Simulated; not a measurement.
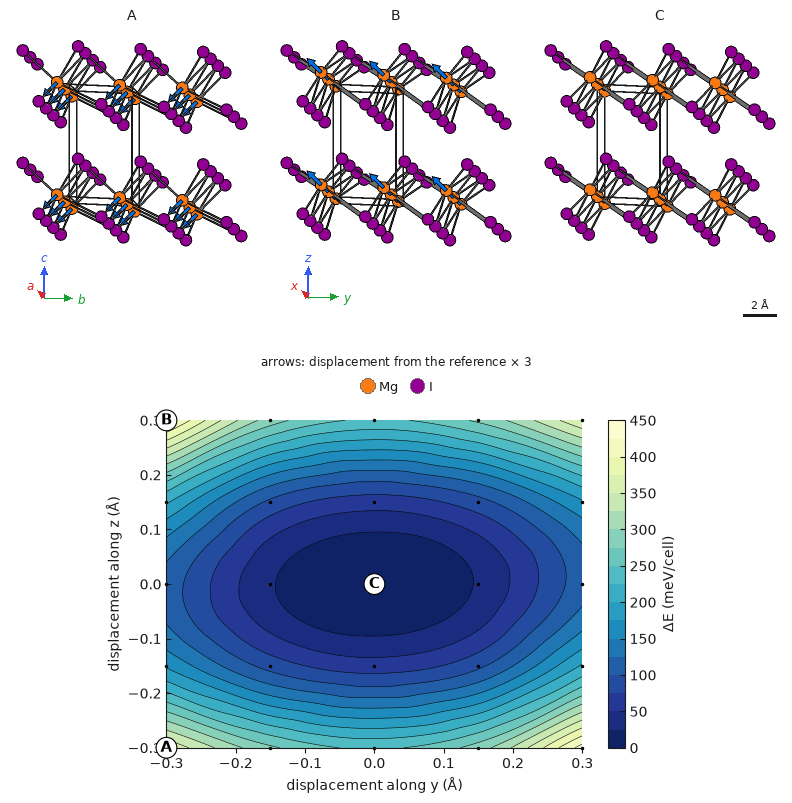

Energy scan for crystalline MgI2 (P-3m1), in which the Mg atom (one in each cell of 3 atoms) is moved over the plane of the Cartesian directions y and z, all else fixed. The map is interpolated between the computed points (dots). The lettered frames are marked on it. Style: ball-and-stick. Shown: the cell of the calculation, repeated 2 × 2 × 1 with one cell outlined, nearly along the normal of the scanned plane. Blue arrows: displacements from the reference.

Computed with DFT PBEsol, scalar-relativistic, plane waves, PAW. (plane-wave cutoff 420 eV; k-point mesh 6 × 6 × 4; occupations gaussian; smearing width 0.05 eV; no spin polarisation). Energies (free energies at the smearing named) are counted from the cell as listed in its source, which wasn't relaxed.

Where is the lowest point of the map, and what else does it tell?

Answer. In pairs of (displacement along y (Å); displacement along z (Å)): the lowest computed point lies at (0.00, 0.00) (0 meV/cell), the highest at (−0.30, 0.30), (0.30, −0.30) (436 meV/cell).  Over the ranges scanned the energy rises more along the second axis, the displacement along z. The frames lie at A (−0.30, −0.30): 371 meV/cell, B (−0.30, 0.30): 436 meV/cell, C (0.00, 0.00): 0 meV/cell.

Limits of the set-up: layers or molecules are held without a dispersion correction, so any spacing between them is unreliable.

Timing: 13 of the runs behind this (PBEsol single point; inputs of 3 atoms) needed 4.1 to 17 s of wall time each (median 11 s), on one thread of Arm Neoverse V1 or Arm Neoverse V2. Launch command: `dft run input.yaml --threads 1 --pin off --max-ram 2560MiB --backend cpu --events-out ev --progress --plain --runs-dir out`. The hosts were shared, and the program was a development build.
